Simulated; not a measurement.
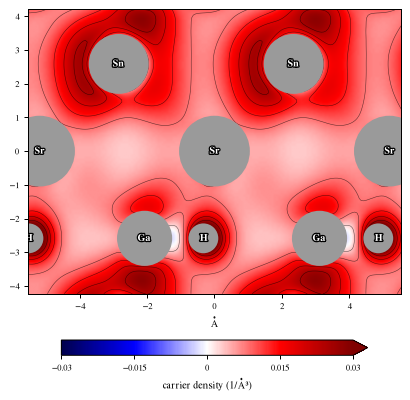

Figure 1: SrGaSnH. Where the hole sits when 0.5 electron is taken from the 4-atom cell of the calculation (uniform compensating background, atoms fixed); the change of density for each carrier, counted positive where the carrier is: a map on the (110) plane of the conventional cell, with grey discs over the atomic cores. Cores are masked to 1.0 Å (Sr), 0.8 Å (Ga), 0.9 Å (Sn) and 0.4 Å (H).

Space group P3m1.

All numbers below come from an electronic-structure code, DFT PBE, scalar-relativistic, plane waves, PAW.

Core electrons are frozen (PAW), so the fields are smoothed inside the atomic spheres.

```
CELL_PARAMETERS angstrom
4.48290 0.00000 0.00000
-2.24145 3.88231 0.00000
0.00000 0.00000 5.19120
ATOMIC_POSITIONS crystal
Sr 0.00000 0.00000 0.00000
Ga 0.66667 0.33333 0.60060
Sn 0.33333 0.66667 0.45210
H 0.66667 0.33333 0.93660
```

Describe the change of density.

Answer. Summed over atomic cells sized by the Bader volumes, the hole divides as Sn about 50 %, Ga about 20 %, Sr about 20 % and H about 10 %; these cells fill 25 % (Sr), 25 % (Ga), 40 % (Sn) and 10 % (H) of the volume, so no element is strongly preferred.
Over the whole cell, outside the cores, it is densest at the edge of the masked core of H.
The counter-flow of charge adds up to under 0.1 e for each carrier.
These are shares of the net change, screening included; the states that take the carrier can be more concentrated.
This is very heavy doping, far beyond the dilute limit.

Run times: 82 s (hole) and 87 s (base cell), on 1 thread of Arm Neoverse N1, with other jobs on the host.
